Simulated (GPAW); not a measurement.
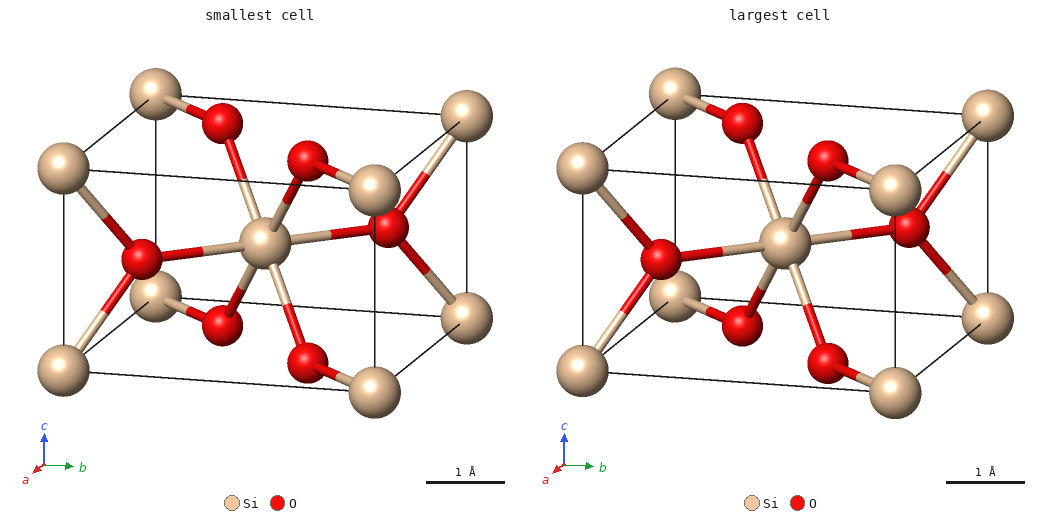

SiO₂, rutile, space group P4₂/mnm (No. 136), relaxed (cell and atoms, zero pressure) with five choices of dispersion term on top of PBEsol; the smallest and the largest of the relaxed conventional cells are drawn to one scale (sticks follow a distance rule). The start was a structure listed in the Materials Project. It needn't be the stable form of this composition.

Alike in all runs: GPAW 26.7.0; functional PBEsol; potentials PAW data sets generated in the run's folder for this functional; cutoff 800 eV; k mesh 5 × 5 × 7 on the run's cell of 6 atoms; occupations fermi-dirac, width 0.05 eV; no spin polarisation; no spin-orbit coupling.

| level | volume (Å³/atom) | a (Å) | c (Å) | gap (eV) |
| --- | --- | --- | --- | --- |
| D4 | 7.88 | 4.193 | 2.688 | 5.31 |
| D3 | 7.89 | 4.195 | 2.688 | 5.29 |
| D3(BJ) | ? | ? | ? | ? |
| D3(BJ)-ATM | 7.87 | 4.193 | 2.687 | 5.32 |
| none | 7.95 | 4.209 | 2.693 | 5.16 |

**Fill in the row of D3(BJ).**

Volume 7.85 Å³/atom; a 4.188 Å; c 2.686 Å; gap 5.36 eV. That is the smallest volume of all.

**Order the levels by the relaxed volume, smallest first.**

D3(BJ) (7.85 Å³/atom), D3(BJ)-ATM (7.87 Å³/atom), D4 (7.88 Å³/atom), D3 (7.89 Å³/atom), none (7.95 Å³/atom). Rows within a few tenths of a per cent can't be told apart.

Gaps are the least found among the computed k-points; where the band edges lie elsewhere, the true gap is smaller, at times by an eV.

Caveat: the grids may change between steps; semilocal functionals give gaps below the measured ones.

Timing: 5 timed runs behind this (inputs of 6 atoms) needed 9.5 to 11 min of wall time each (median 10 min), on one thread of Intel Xeon at 2.5 GHz (Skylake/Cascade Lake). For example: PBEsol cell relaxation, 9.5 min; PBEsol+D3 cell relaxation, 9.7 min; PBEsol+D3(BJ) cell relaxation, 10 min; PBEsol+D4 cell relaxation, 11 min. Each time covers all that its run computed. The hosts were shared with other jobs.
